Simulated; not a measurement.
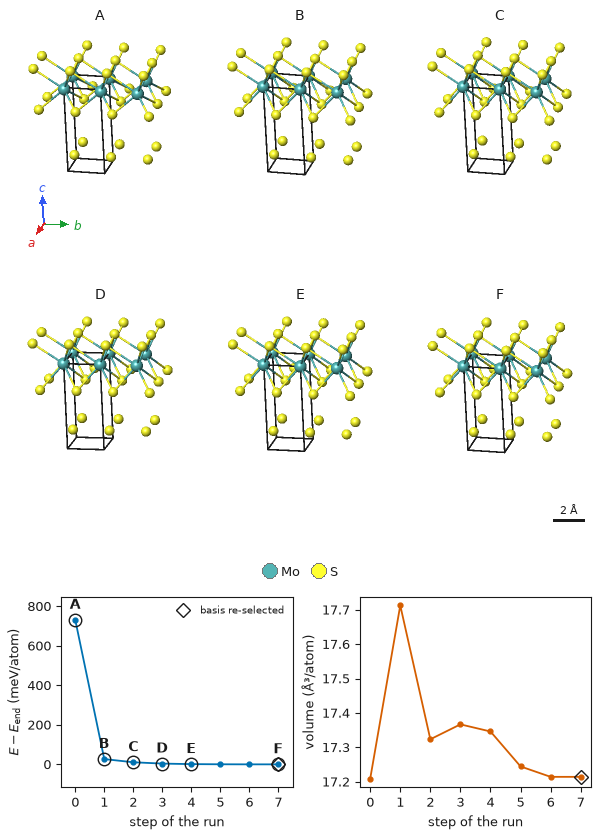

Frames of a relaxation of solid MoS2 (set up in P1), marked on the history of the run. Style: ball-and-stick. Shown: the cell of the calculation, reduced to other axes, repeated 2 × 3 × 1 with one cell outlined, slightly off an axis. Lengths and directions refer to the drawn axes.

Level of theory: DFT PBE+D3(BJ), scalar-relativistic, plane waves, PAW. Set-up: plane-wave cutoff 420 eV; k-point mesh 12 × 12 × 12; occupations gaussian; smearing width 0.05 eV; no spin polarisation; cell and atoms relaxed; force threshold 0.01 eV/Å; at most 80 steps.

Q: Describe the path.

A: The atom that moves furthest relative to the cell is an S atom (0.30 Å along [2 1 −1]). Largest moves by element: S 0.30 Å, Mo 0.15 Å. The drawn cell changes at constant volume: a = b unchanged at 3.153 Å, c 6.267 → 6.268 Å (0.0 %). Near-neighbour distances that change, for instance: Mo–S 1.954 → 2.400 Å, Mo–S 2.352 → 2.400 Å, Mo–S 2.422 → 2.400 Å. Bond angles that change, for instance: S–Mo–S 93.7° → 82.1°, Mo–S–Mo 93.7° → 82.1°, S–Mo–S 125.3° → 135.4°. The space group (tolerance 0.01 Å) goes from P1 (No. 1) to R3m (No. 160). Over 6 accepted moves (7 points after the start) the energy falls by 731 meV per atom. The largest force component goes from 9.5 to 0.0033 eV/Å. Pressure: 27.27 GPa at the start and 0.00 GPa at the end. The SCF was repeated once at an unchanged geometry on a basis and grid sized afresh for the cell, which shifted the energy by less than 0.05 meV per atom at most. Energy changes below include the shifts from bases selected anew. From step 0 to 1: an S atom moves most (0.20 Å), volume +2.9 %, energy −704 meV per atom. From step 1 to 2: an S atom moves most (0.04 Å), volume −2.2 %, energy −16.1 meV per atom. From step 2 to 3: an S atom moves most (0.19 Å), volume +0.3 %, energy −6.7 meV per atom. From step 3 to 4: an S atom moves most (0.06 Å), volume −0.1 %, energy −2.7 meV per atom. From step 4 to 7: S atoms move most (0.04 Å), volume −0.8 %, energy −1.2 meV per atom.

```json
{"step": "0", "E − E(0), meV/atom": "0.00", "largest force component, eV/Å": "9.5130", "pressure, GPa": "27.27", "volume, Å³/atom": "17.209", "note": ""}
{"step": "1", "E − E(0), meV/atom": "-704.42", "largest force component, eV/Å": "1.0946", "pressure, GPa": "-0.63", "volume, Å³/atom": "17.713", "note": ""}
{"step": "2", "E − E(0), meV/atom": "-720.55", "largest force component, eV/Å": "0.6355", "pressure, GPa": "0.34", "volume, Å³/atom": "17.323", "note": ""}
{"step": "3", "E − E(0), meV/atom": "-727.23", "largest force component, eV/Å": "0.0389", "pressure, GPa": "0.17", "volume, Å³/atom": "17.367", "note": ""}
{"step": "4", "E − E(0), meV/atom": "-729.92", "largest force component, eV/Å": "0.0486", "pressure, GPa": "-0.07", "volume, Å³/atom": "17.346", "note": ""}
{"step": "5", "E − E(0), meV/atom": "-730.73", "largest force component, eV/Å": "0.0217", "pressure, GPa": "0.03", "volume, Å³/atom": "17.244", "note": ""}
{"step": "6", "E − E(0), meV/atom": "-731.09", "largest force component, eV/Å": "0.0033", "pressure, GPa": "0.01", "volume, Å³/atom": "17.214", "note": ""}
{"step": "7", "E − E(0), meV/atom": "-731.09", "largest force component, eV/Å": "0.0033", "pressure, GPa": "0.00", "volume, Å³/atom": "17.214", "note": "same geometry, new basis"}
```

A run of the PBE+D3(BJ) cell relaxation behind this (3 atoms in its input) took 2.5 min (wall time) on 2 threads of Intel Xeon 6975P-C (Granite Rapids), with a peak memory of 1.1 GiB. The command was `dft run input.yaml --threads 2 --pin off --max-ram 5120MiB --backend cpu --events-out ev --progress --plain --runs-dir out`. The host was shared with other jobs. The program was a development build.
